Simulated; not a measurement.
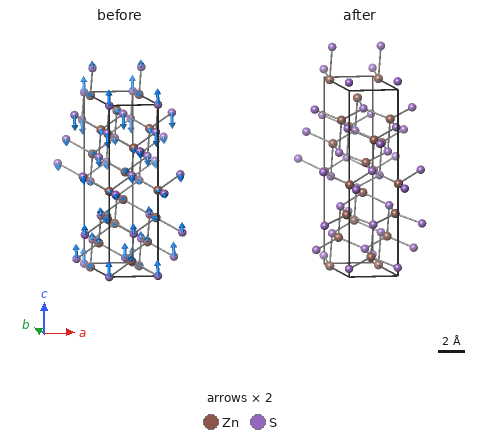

The structure of an interface cell of composition ZnS before (left) and after (right) a relaxation, at one scale. The blue arrows give the displacements (the part carried along by the change of the cell is left out), magnified 2 times.

A ball-and-stick model of the cell of the calculation, seen slightly off an axis.

Case: antiphase boundary on (2 1 1), species swapped.

These are results of DFT PBE, scalar-relativistic, plane waves, PAW, not measurements. (plane-wave cutoff 420 eV; k-point mesh 8 × 4 × 2; occupations gaussian; smearing width 0.05 eV; no spin polarisation; cell relaxed at fixed a, b, alpha, beta, gamma; force threshold 0.02 eV/Å; at most 45 steps)

Summarise the run.

Answer. The largest moves relative to the cell, 0.64 Å, are those of S atoms. By element the largest moves are S 0.64 Å, Zn 0.29 Å. The drawn cell changes as follows: a unchanged at 3.849 Å, b unchanged at 9.427 Å, c 13.332 → 14.492 Å (+8.7 %); the volume changes by +8.7 %. Near-neighbour distances that change, for instance: S–S 2.357 → 3.674 Å, S–Zn 2.357 → 2.794 Å, S–Zn 2.357 → 2.754 Å, Zn–Zn 2.357 → 2.749 Å. Near contacts open: S–S (2.36 → 3.67 Å). Among the angles between lasting bonds that change: S–S–S 109.5° → 126.4°, S–Zn–S 109.5° → 94.4°, S–Zn–S 109.5° → 95.7°. The energy falls by 2.421 eV per cell of the calculation in 10 accepted moves (11 points after the start). Largest force component: 0.94 eV/Å at the start, 0.017 eV/Å at the end. The pressure goes from 2.76 to 0.85 GPa. At 1 point the geometry stayed and the basis and grid were re-selected for the new cell (energy shift of 19.6 meV per cell of the calculation at most each time). Cost: 24 min on 4 threads of Intel(R) Xeon(R) Processor @ 2.50GHz (Skylake/Cascade Lake), on a shared host, peak memory 2.7 GiB.
